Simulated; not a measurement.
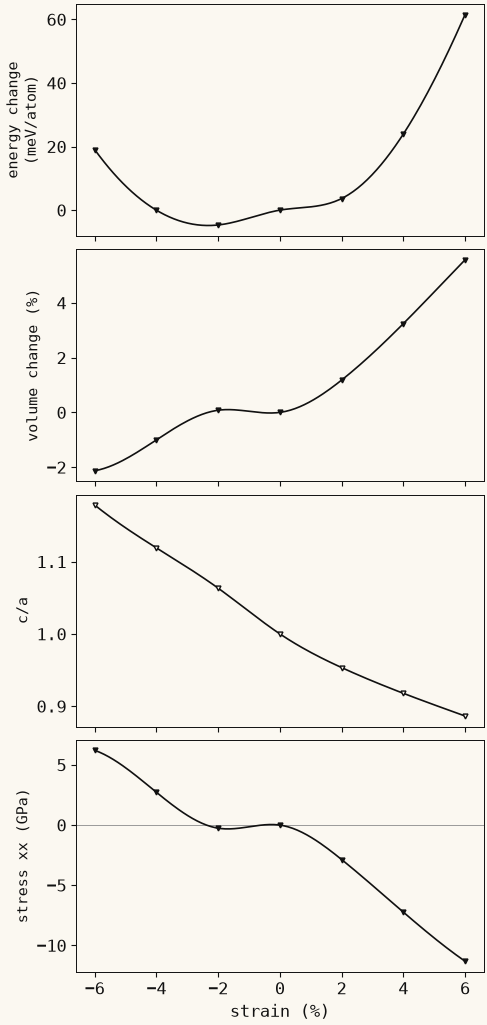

Plotted: energy change, volume change, c/a and stress xx against strain for InRh, space group Pm-3m (No. 221).

Starting cell:
```yaml
crystal:
  lattice:
    - [3.18916, 0.00000, 0.00000]
    - [0.00000, 3.18916, 0.00000]
    - [0.00000, 0.00000, 3.18916]
  atoms:
    - { symbol: In, position: [0.50000, 0.50000, 0.50000] }
    - { symbol: Rh, position: [0.00000, 0.00000, 0.00000] }
```

Method: energy, stress and cell of a relaxed crystal along a series of strains, atoms and what the cell freedom names relaxed within the symmetry; stress is positive in compression; plane waves with PAW datasets, Γ-centred k mesh; energies extrapolated to zero smearing. Level: PBEsol, no spin polarisation.

- wave cutoff: 420 eV
- k mesh: 16×16×16
- occupations: Gaussian
- smearing width: 0.1 eV
- strain kind: biaxial in the ab plane
- cell freedom: length and tilt of c free

The stress yy equals the stress xx.

**Is the given structure stable along this path?**

No: the energy falls towards negative values, so the start isn't a stationary minimum along this path.

**Where does the curve of the energy change have its lowest point?**

The lowest computed point is at strain −2 % (−4.67 meV/atom).

**Read off the course of the volume change.**

It goes from −2.13 % at strain −6 % to 5.57 % at 6 %, not monotonically.

**What does the c/a do across the range?**

It falls from 1.1783 at strain −6 % to 0.8864 at 6 %.

Caveats: given cell is unstable to this strain.

Wall-clock times with 2 atoms in the input: PBEsol single point, 5.8 s; PBEsol cell relaxation (6 runs), 74 s to 2 min each. They ran on one thread of Arm Neoverse V1. Launch command: `dft run input.yaml --threads 1 --pin off --max-ram 2560MiB --backend cpu --events-out ev --progress --plain --runs-dir out`. Each time covers all that its run computed. The hosts were shared, and the program was a development build.
